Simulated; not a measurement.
Sr$_{4}$Ti$_{3}$O$_{10}$

Input

```
crystal:
  lattice:
    - [-1.9677086665, 1.9677086665, 14.1633489549]
    - [1.9677086665, -1.9677086665, 14.1633489549]
    - [1.9677086665, 1.9677086665, -14.1633489549]
  atoms:
    - { symbol: Sr, position: [0.5684280034, 0.5684280034, 0.0] }
    - { symbol: Sr, position: [0.4315719966, 0.4315719966, 0.0] }
    - { symbol: Sr, position: [0.2976491145, 0.2976491145, 0.0] }
    - { symbol: Sr, position: [0.7023508855, 0.7023508855, 0.0] }
    - { symbol: Ti, position: [0.0, 0.0, 0.0] }
    - { symbol: Ti, position: [0.8596273952, 0.8596273952, 0.0] }
    - { symbol: Ti, position: [0.1403726048, 0.1403726048, 0.0] }
    - { symbol: O, position: [0.6391389274, 0.1391389274, 0.5] }
    - { symbol: O, position: [0.790543484, 0.790543484, 0.0] }
    - { symbol: O, position: [0.209456516, 0.209456516, 0.0] }
    - { symbol: O, position: [0.0, 0.5, 0.5] }
    - { symbol: O, position: [0.5, 0.0, 0.5] }
    - { symbol: O, position: [0.0695003273, 0.0695003273, 0.0] }
    - { symbol: O, position: [0.9304996727, 0.9304996727, 0.0] }
    - { symbol: O, position: [0.1391389274, 0.6391389274, 0.5] }
    - { symbol: O, position: [0.8608610726, 0.3608610726, 0.5] }
    - { symbol: O, position: [0.3608610726, 0.8608610726, 0.5] }
basis:
  ecutwfc: 420
kpoints:
  mp_grid: { grid: [10, 10, 10] }
hamiltonian:
  xc: pbesol
scf:
  occupations: { method: gaussian, width: 0.02 }
output:
  forces: true
  stress: true
  eigenvalues: true
  write_density: true
  write_potential: true
  elf: true
  volumetric_format: npy
relax:
  adjacent_minimum: "off"
  f_tol: 0.005
  max_steps: 50
  cell: { stress_tol: 0.05 }
```

Command:

```sh
dft run input.yaml --threads 4 --pin off --max-ram 10240MiB --backend cpu --events-out ev --progress --plain --runs-dir out
```

Below, planes, directions and counts refer to the conventional cell (a = 3.89 Å, b = 3.89 Å, c = 27.98 Å, α = 90.00°, β = 90.00°, γ = 90.00°).

The fields are those of the relaxed geometry.

Space group I4/mmm; a cell that goes back to a database of computed crystals (as listed there, or changed since), not necessarily the ambient phase; computed without spin polarisation.

These are results of an electronic-structure code, DFT PBEsol, scalar-relativistic, plane waves, PAW, not measurements.

The density is the valence pseudo-density of a PAW calculation; it isn't the true density close to the nuclei.

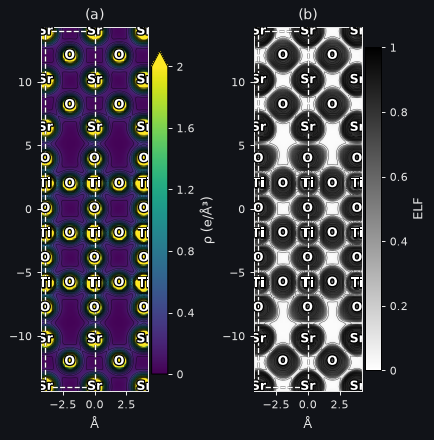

Figure 1. (a) valence pseudo-density; (b) electron localisation function on the (010) plane of the conventional cell.

> Read the bonding off the picture.

The section cuts through Sr, Ti and O sites.
Ti–O (1.94 Å): ρ is about 0.73 e/Å³ halfway; the ELF peaks at about 0.80 in the valence shell of O, 0.6 Å from its nucleus, and is about 0.20 at the midpoint: no localised pair shows between them.
Sr–O (2.46 Å): ρ at the midpoint is about 0.29 e/Å³; the ELF peaks at about 0.85 in the valence shell of O, 0.6 Å from its nucleus, and drops to about 0.10 between the two atoms (an ionic contact with no shared pair).
Ti–O (1.98 Å): the density is about 0.67 e/Å³ at the midpoint; the ELF peaks at about 0.85 in the valence shell of O, 0.6 Å from its nucleus, and is about 0.20 at the midpoint (no localised pair shows between them).
Sr–O (2.63 Å): the density is about 0.2 e/Å³ at the midpoint; the ELF is about 0.10 at the midpoint: a largely ionic contact.
Sr–O (2.73 Å): ρ is about 0.16 e/Å³ halfway; the ELF is about 0.05 at the midpoint (a closed-shell, largely ionic contact).
Between the atoms the lowest density in this plane is 0.02 e/Å³.
The features right at Sr and Ti lie inside the PAW spheres, where the map follows smoothed inner orbitals and isn't to be read closely.

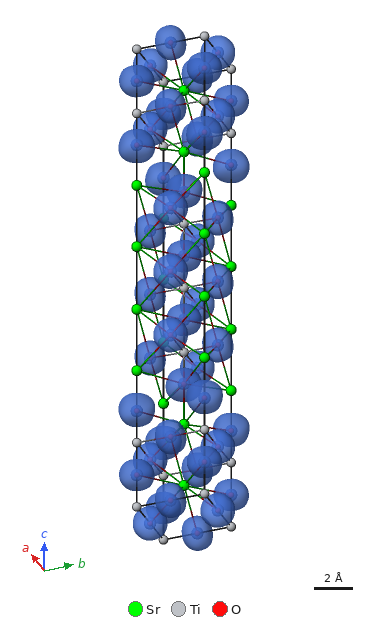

Figure 2. Isosurface of the ELF at 0.65 (blue), seen at an oblique angle. Only the valence region is drawn (cores and ρ < 0.01 e/Å³ removed). Sticks mark near contacts.

> Where are the electrons localised?

At this value the surface marks out 20 regions wrapped around O (the valence shell of each), counted in one cell of 34 atoms. Any copies at cell faces, edges or corners count once.

> Does the calculation give a band gap?

It is gapped, with a Kohn–Sham gap of 1.9 eV on the k-point mesh (the band edges may lie off the mesh, which would make the gap smaller).

Run time: the PBEsol cell relaxation behind this (17 atoms in its input) needed 8.9 min of wall time on 4 threads of Arm Neoverse V1, with a peak memory of 1.7 GiB. The host was shared with other jobs. The program was a development build.
